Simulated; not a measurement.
Consider this structure.

Space group Cmmm (No. 65). a = 3.219 Å, b = 4.659 Å, c = 4.460 Å, α = 90.00°, β = 90.00°, γ = 90.00°
```json
{"atom": "Ta", "site": "2c", "symmetry": "mmm", "x": "0.5000", "y": "0.0000", "z": "0.5000"}
{"atom": "Mo", "site": "2a", "symmetry": "mmm", "x": "0.0000", "y": "0.0000", "z": "0.0000"}
```

### Give a crystallographic description of this input.

Chemical formula TaMo. Space group Cmmm (No. 65), lattice base-centred orthorhombic. It has 4 atoms to the cell (2 Ta, 2 Mo). The neighbours of Ta are four Mo and four Ta in a cubic arrangement (2.75 Å to Mo, 2.83 Å to Ta). Each Mo atom is coordinated by four Ta and four Mo in a cubic arrangement (2.75 Å to Ta, 2.83 Å to Mo). Some metal-metal contacts may not be counted. The bonds build a three-dimensional framework.

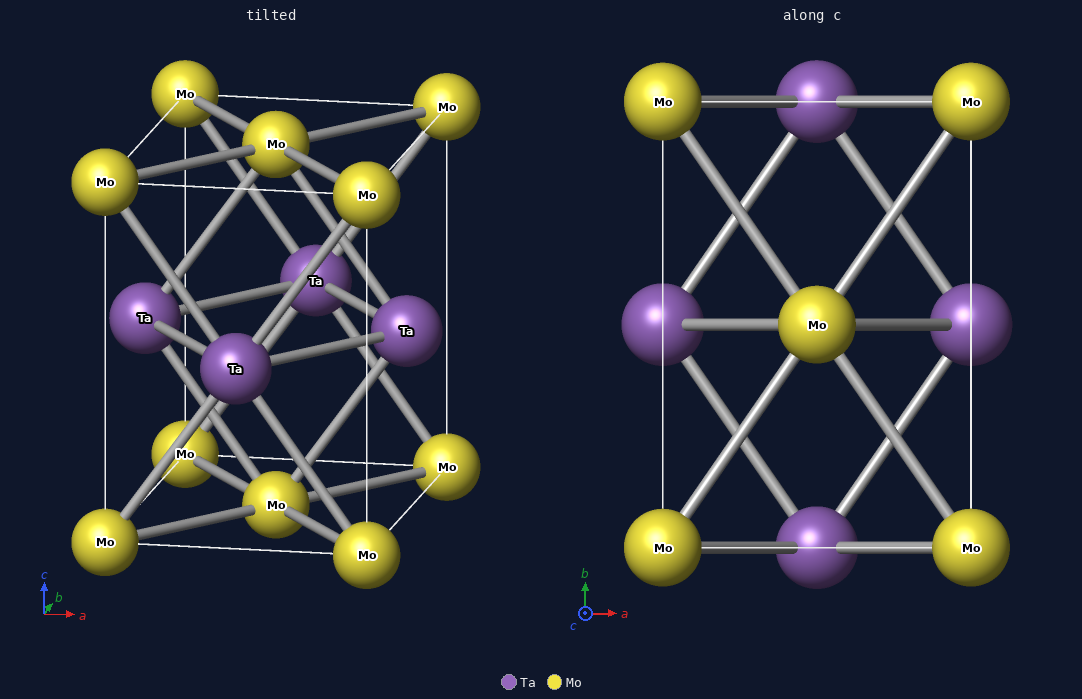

Shown here is a ball-and-stick view of the crystal, taken slightly off an axis and along the c axis. The lines enclose the conventional unit cell; boundary atoms appear with their images. Colours: tantalum purple, molybdenum yellow.

The structure comes from a structure listed in the Materials Project. Earlier steps of the study may have refined or changed the cell and positions. It was run through an electronic-structure code as a DFT input.

Timing: the PBE single point behind this (2 atoms in its input) took 14 s on one thread (processor not recorded). Launch command: `dft run input.yaml --threads 1 --pin off --max-ram 1331MiB --backend cpu --events-out ev --progress --plain --runs-dir out`. The program was a development build.
